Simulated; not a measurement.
## Two runs on AgI

System: AgI (P6₃mc, 4 atoms in the cell).
Method of the first run: Kohn-Sham DFT of a periodic cell, LDA, built-in PAW, no spin polarisation.

The structure derives from an entry of the Crystallography Open Database. Text and figures count atoms from 1; the logs count them from 0 in places.

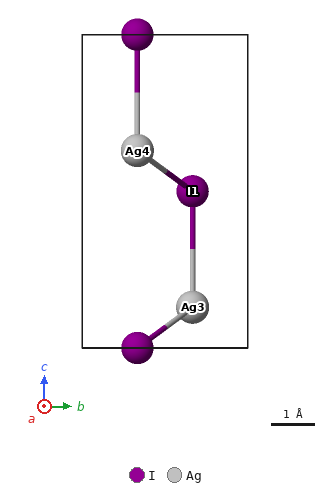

The structure as given in the input (ball-and-stick view of the cell of the calculation, along the a axis; atoms are numbered from 1 in the order of the input).

Input, the first run:
```yaml
crystal:
  lattice:
    - [4.5279653685, 0.0, 0.0]
    - [-2.2639826842, 3.9213330366, 0.0]
    - [0.0, 0.0, 7.4183659196]
  atoms:
    - { symbol: I, position: [0.3333333333, 0.6666666667, 0.5] }
    - { symbol: I, position: [0.6666666667, 0.3333333333, 0.0] }
    - { symbol: Ag, position: [0.3333333333, 0.6666666667, 0.13] }
    - { symbol: Ag, position: [0.6666666667, 0.3333333333, 0.63] }
hamiltonian:
  xc: lda
  pseudopotentials: { kind: paw }
kpoints:
  mp_grid: { grid: [7, 7, 4] }
scf:
  occupations: { method: fermi_dirac, width: 0.05 }
output:
  forces: true
  stress: true
  eigenvalues: true
```

Command:
```bash
dft run input.yaml --threads 2 --pin off --max-ram 5632MiB --backend cpu --events-out ev --progress --plain --runs-dir out
```

Hardware: 2 threads of Intel Xeon @ 2.70GHz, 189 GiB of memory available, shared host.

Output, shortened to warnings, some set-up lines, iterations and results (the first run):
```
Basis set: ecut = 420 eV, 2563 PW (Γ)
Symmetry: 12 space group operations
k-points: 24 of 196 (time reversal used)
Initial density: superposition of atomic densities (neutral atoms: chi_scale 0, normalization atom), corrected by the library's trained network
[...]
SCF iter   1: F=—  HF=-29628.615719 eV  |F-HF|=—  |Δ(HF+E_count)|=         —  Δρ=7.27e-3  dr2=5.32e-2  ethr=1.77e-3  ⟨swp⟩=7.9  Hψ=4620  notcnv=0  defer=12
SCF iter   2: F=—  HF=-29628.601870 eV  |F-HF|=—  |Δ(HF+E_count)|=   1.38e-2  Δρ=2.86e-3  dr2=6.99e-3  ethr=7.39e-5  ⟨swp⟩=2.0  Hψ=1751  notcnv=0  defer=70
SCF iter   3: F=—  HF=-29628.600579 eV  |F-HF|=—  |Δ(HF+E_count)|=   1.29e-3  Δρ=1.24e-3  dr2=1.73e-3  ethr=9.71e-6  ⟨swp⟩=1.0  Hψ=987  notcnv=0  defer=46
SCF iter   4: F=—  HF=-29628.600431 eV  |F-HF|=—  |Δ(HF+E_count)|=   1.48e-4  Δρ=2.08e-4  dr2=7.55e-5  ethr=2.41e-6  ⟨swp⟩=2.0  Hψ=1348  notcnv=0  defer=46
SCF iter   5: F=—  HF=-29628.600474 eV  |F-HF|=—  |Δ(HF+E_count)|=   4.32e-5  Δρ=6.64e-5  dr2=1.04e-5  ethr=1.05e-7  ⟨swp⟩=1.6  Hψ=1087  notcnv=0  defer=46
SCF iter   6: F=—  HF=-29628.600480 eV  |F-HF|=—  |Δ(HF+E_count)|=   6.12e-6  Δρ=1.56e-5  dr2=5.30e-7  ethr=1.45e-8  ⟨swp⟩=2.0  Hψ=1387  notcnv=0  defer=46
SCF iter   7: F=-29628.600480 eV  HF=-29628.600480 eV  |F-HF|=5.83e-9  |Δ(HF+E_count)|=   4.04e-7  Δρ=5.27e-6  dr2=3.94e-8  ethr=1.39e-10  ⟨swp⟩=10.5  Hψ=4661  notcnv=0
SCF 1 converged in 7 iterations: F = -29628.600480 eV  dr2 = 3.94e-8
SCF converged after 7 iterations
Free energy (F): -29628.600480 eV
Harris-Foulkes:  -29628.600480 eV  (|F-HF|=5.83e-9)
Internal energy: -29628.600480 eV  (E = F + TS)
E sigma→0 (E₀):  -29628.600480 eV
Entropy (-TS):   -0.000000 eV (-0.000 meV/atom)
Fermi energy:    7.643606 eV
--- Per-component energies (eV) ---
  E_band       = -1551.083631
  E_kinetic    = 1436.663491
  E_local      = -10887.888654  (includes V_loc(G=0)·N_el)
  E_nonlocal   = 6.671895
  E_hartree    = 5145.310078
  E_xc         = -619.496613
  E_vxc        = -723.394042  (∫ρ·V_xc dr)
  E_paw        = -16865.679302  (= ΣΔE_a)
  E_vpaw       = -1673.740086  (= ΣTr[D̂ρ^β])
  E_aug_tail   = 0.000659  (compensation charges beyond the density's cutoff)
  E_ewald      = -7847.194078
  E_core_change = 3.012045  (= ΣΔE_core)
  E_smearing   = -0.000000  (= −TS)
  E_closure    = -0.000000  (closes the sum)
  Σ components = -29628.600480   (vs F -29628.600480, Δ=0.00e0)
--- Forces (eV/Å), atoms counted from 1 ---
  atom   1  I     -0.00000000    -0.00000000     0.09086793
  atom   2  I      0.00000000     0.00000000     0.09086793
  atom   3  Ag    -0.00000000    -0.00000000    -0.09083436
  atom   4  Ag     0.00000000     0.00000000    -0.09083436
  max |Σ_I F_I| component: 6.72e-5 eV/Å
--- Stress (GPa, compression-positive) ---
       -1.305791       0.000000      -0.000000
        0.000000      -1.305791       0.000000
       -0.000000       0.000000      -0.733008
  P = ⅓ Tr σ = -1.1149 GPa (-11.149 kbar)
```

The second run used a changed input.

The two runs side by side:

```tsv
quantity	the first run	the second run
outcome	converged	converged
free energy per atom (eV)	−7407.1501	−7477.4579
gap on the mesh (eV)	1.10	1.24
pressure (GPa)	−1.11	0.67
largest force (eV/Å)	0.091	0.094
SCF iterations	7	7
irreducible k-points	24	24
plane waves at Γ	2563	2563
wall time (shared host)	6.5 s	6.6 s
```

What was changed in the input?

The change (lines with − go, lines with + come):
```diff
-  xc: lda
+  xc: pbesol
```

The total energies belong to different methods, so their difference says nothing on which is more stable or more accurate. The gap on the mesh goes from 1.10 to 1.24 eV. The pressure goes from −1.11 to 0.67 GPa. The functional changes from LDA to PBEsol. Along LDA, PBEsol, PBE and RPBE the binding weakens and the preferred volume grows, so the same cell is under more pressure with the later ones. The number of SCF iterations is the same.

Output, shortened to warnings, some set-up lines, iterations and results (the second run):
```
Basis set: ecut = 420 eV, 2563 PW (Γ), exchange–correlation on 64×64×100 points (8 copies of the dense FFT grid, shifted against one another)
Symmetry: 12 space group operations
k-points: 24 of 196 (time reversal used)
Initial density: superposition of atomic densities (neutral atoms: chi_scale 0, normalization atom), corrected by the library's trained network
[...]
SCF iter   1: F=—  HF=-29909.838215 eV  |F-HF|=—  |Δ(HF+E_count)|=         —  Δρ=4.40e-3  dr2=2.55e-2  ethr=1.77e-3  ⟨swp⟩=8.0  Hψ=4629  notcnv=0  defer=12
SCF iter   2: F=—  HF=-29909.831767 eV  |F-HF|=—  |Δ(HF+E_count)|=   6.45e-3  Δρ=1.57e-3  dr2=4.30e-3  ethr=3.54e-5  ⟨swp⟩=2.0  Hψ=1693  notcnv=0  defer=49
SCF iter   3: F=—  HF=-29909.831167 eV  |F-HF|=—  |Δ(HF+E_count)|=   6.00e-4  Δρ=6.35e-4  dr2=7.99e-4  ethr=5.97e-6  ⟨swp⟩=2.0  Hψ=1383  notcnv=0  defer=27
SCF iter   4: F=—  HF=-29909.831314 eV  |F-HF|=—  |Δ(HF+E_count)|=   1.47e-4  Δρ=1.68e-4  dr2=6.68e-5  ethr=1.11e-6  ⟨swp⟩=2.0  Hψ=1416  notcnv=0  defer=27
SCF iter   5: F=—  HF=-29909.831407 eV  |F-HF|=—  |Δ(HF+E_count)|=   9.29e-5  Δρ=7.14e-5  dr2=1.19e-5  ethr=9.28e-8  ⟨swp⟩=2.0  Hψ=1418  notcnv=0  defer=27
SCF iter   6: F=—  HF=-29909.831430 eV  |F-HF|=—  |Δ(HF+E_count)|=   2.30e-5  Δρ=1.51e-5  dr2=4.85e-7  ethr=1.65e-8  ⟨swp⟩=2.0  Hψ=1418  notcnv=0  defer=27
SCF iter   7: F=-29909.831432 eV  HF=-29909.831432 eV  |F-HF|=9.69e-8  |Δ(HF+E_count)|=   1.67e-6  Δρ=4.82e-6  dr2=4.72e-8  ethr=1.39e-10  ⟨swp⟩=10.6  Hψ=4854  notcnv=0
SCF 1 converged in 7 iterations: F = -29909.831432 eV  dr2 = 4.72e-8
SCF converged after 7 iterations
Free energy (F): -29909.831432 eV
Harris-Foulkes:  -29909.831432 eV  (|F-HF|=9.69e-8)
Internal energy: -29909.831432 eV  (E = F + TS)
E sigma→0 (E₀):  -29909.831432 eV
Entropy (-TS):   -0.000000 eV (-0.000 meV/atom)
Fermi energy:    7.909314 eV
--- Per-component energies (eV) ---
  E_band       = -1537.389444
  E_kinetic    = 1435.267044
  E_local      = -10872.534516  (includes V_loc(G=0)·N_el)
  E_nonlocal   = -7.082825
  E_hartree    = 5146.988077
  E_xc         = -618.844754
  E_vxc        = -721.846685  (∫ρ·V_xc dr)
  E_paw        = -17147.900767  (= ΣΔE_a)
  E_vpaw       = -1665.168711  (= ΣTr[D̂ρ^β])
  E_aug_tail   = 0.000626  (compensation charges beyond the density's cutoff)
  E_ewald      = -7847.194078
  E_core_change = 1.469762  (= ΣΔE_core)
  E_smearing   = -0.000000  (= −TS)
  E_closure    = -0.000000  (closes the sum)
  Σ components = -29909.831432   (vs F -29909.831432, Δ=0.00e0)
--- Forces (eV/Å), atoms counted from 1 ---
  atom   1  I     -0.00000000    -0.00000000     0.09355748
  atom   2  I      0.00000000     0.00000000     0.09355748
  atom   3  Ag    -0.00000000    -0.00000000    -0.09354062
  atom   4  Ag     0.00000000     0.00000000    -0.09354062
  max |Σ_I F_I| component: 3.37e-5 eV/Å
--- Stress (GPa, compression-positive) ---
        0.454706       0.000000      -0.000000
        0.000000       0.454706       0.000000
       -0.000000       0.000000       1.115287
  P = ⅓ Tr σ = 0.6749 GPa (6.749 kbar)
```
